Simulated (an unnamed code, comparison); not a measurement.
System: V₂O₅, space group Pmmn (No. 59).

The given structure:
```yaml
crystal:
  lattice:
    - [3.56400, 0.00000, 0.00000]
    - [0.00000, 11.51200, 0.00000]
    - [0.00000, 0.00000, 4.36800]
  atoms:
    - { symbol: V, position: [0.00000, 0.85118, 0.10830] }
    - { symbol: V, position: [0.00000, 0.14882, 0.10830] }
    - { symbol: V, position: [0.50000, 0.35118, 0.89170] }
    - { symbol: V, position: [0.50000, 0.64882, 0.89170] }
    - { symbol: O, position: [0.00000, 0.85430, 0.46900] }
    - { symbol: O, position: [0.00000, 0.14570, 0.46900] }
    - { symbol: O, position: [0.50000, 0.35430, 0.53100] }
    - { symbol: O, position: [0.50000, 0.64570, 0.53100] }
    - { symbol: O, position: [0.00000, 0.68110, 0.99700] }
    - { symbol: O, position: [0.00000, 0.31890, 0.99700] }
    - { symbol: O, position: [0.50000, 0.18110, 0.00300] }
    - { symbol: O, position: [0.50000, 0.81890, 0.00300] }
    - { symbol: O, position: [0.00000, 0.00000, 0.99900] }
    - { symbol: O, position: [0.50000, 0.50000, 0.00100] }
```

How it was computed, with the unnamed code: density functional and related methods for the ideal system with static nuclei, beside a published experiment.

method PBEsol; wave cutoff 420 eV; k mesh 8x4x6.

The measurement: Raman spectroscopy, 532 nm; powder.

Where a cell is printed it is the start; the values come from the cell relaxed at the level named.

Describe the result: the comparison of calculated and measured values of the phonon frequency. The cases: Ag no.7; Ag no.6; Ag no.5; Ag no.4; Ag no.3; Ag no.2; Ag no.1.

The mean deviation, computed less measured, is 2 cm⁻¹ and the mean absolute deviation 9 cm⁻¹. The largest miss is that of Ag no.7: 1031 computed against 994 cm⁻¹ measured. The values, computed (measured): Ag no.7 1031 (994); Ag no.6 524 (525); Ag no.5 476 (481); Ag no.4 398 (406); Ag no.3 302 (303); Ag no.2 190 (198); Ag no.1 103 (100).

```
  value  computed phonon frequency (cm⁻¹)  measured
Ag no.7                              1031       994
Ag no.6                               524       525
Ag no.5                               476       481
Ag no.4                               398       406
Ag no.3                               302       303
Ag no.2                               190       198
Ag no.1                               103       100
```

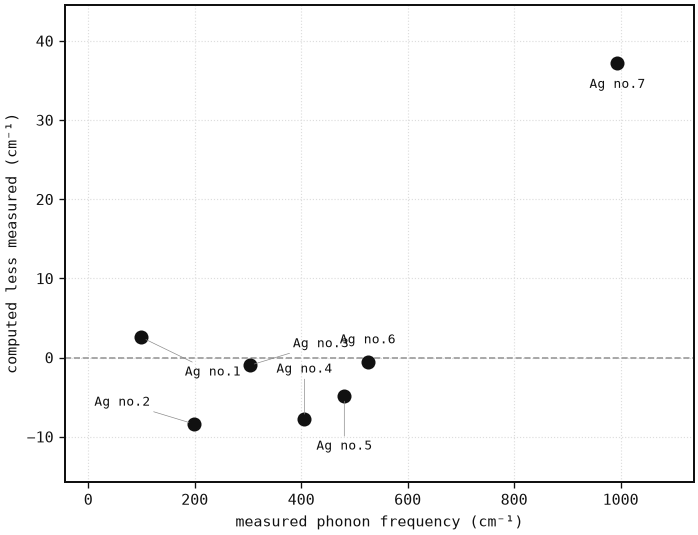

The deviations are plotted against the measured values.

Keep in mind: about the measurement of Ag no.5: relatively weak mode; same mode, bridge bending known as Ag from polarised crystal spectra; harmonic against fundamental.

Notes kept with the whole set of runs made for this paper; some concern runs or levels that aren't shown here:
- Plain PBE (with or without D3, U or spin-orbit coupling) is not among the levels shown.

Run times: 3 of the runs behind this (unnamed code) took 1.7 to 27 min of wall time each, on 4 to 8 threads of Arm Neoverse V1 or Intel Xeon at 2.5 GHz (Skylake/Cascade Lake). Among them: PBEsol cell relaxation (14 atoms), 4.6 min on 4 threads; PBEsol phonon run, 27 min on 4 threads. Launch command of the longest: `dft run input.yaml --threads 4 --pin off --max-ram 10240MiB --backend cpu --events-out ev --progress --plain --runs-dir out`. Each time covers all that its run computed. The hosts were shared, and the unnamed code was a development build.
